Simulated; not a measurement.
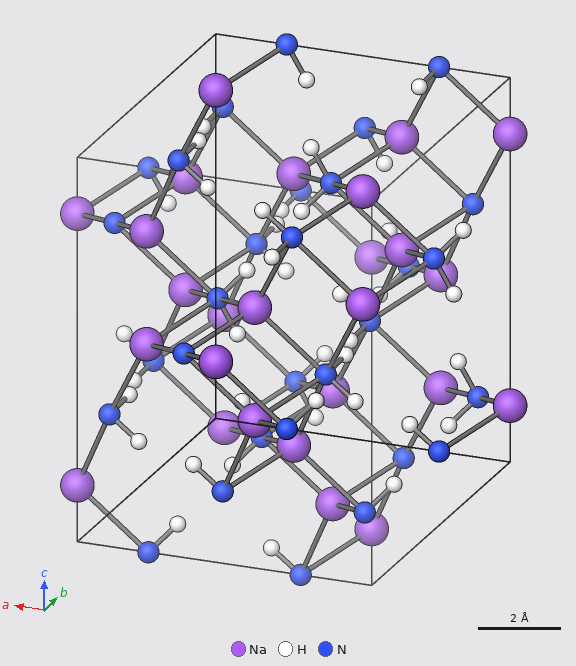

Figure: ball-and-stick view from a general direction. The wireframe shows the conventional unit cell.

The box has a = 7.811 Å, b = 9.000 Å, c = 10.143 Å, α = 90.00°, β = 90.00°, γ = 90.00°.

The composition is NaH₂N.

Q: To which lattice type does it belong?

A: Face-centred orthorhombic.

Q: What surrounds each Na atom?

A: Four N in a distorted tetrahedral arrangement at about 2.4 to 2.5 Å.

Q: Give the coordination environment of N.

A: Each N has four Na and two H in a distorted octahedral arrangement (about 2.4 to 2.5 Å to Na, 1.0 Å to H).

Q: Is the bonded network molecular, chain-like, layered or three-dimensional?

A: With all bonds counted the structure is a three-dimensional framework. Leaving out the bonds to Na, what remains is separate H2N groups.

The structure comes from a structure listed in the Materials Project. Earlier steps of the study may have refined or changed the cell and positions. It was set up as input for a calculation with the program.

Cost: the run behind this (16 atoms in its input) lasted 4.2 s of wall time on one thread of Arm Neoverse V1. Launch command: `dft run input.yaml --threads 1 --pin off --max-ram 2560MiB --backend cpu --events-out ev --progress --plain --runs-dir out`. The host was shared with other jobs. The program was a development build.
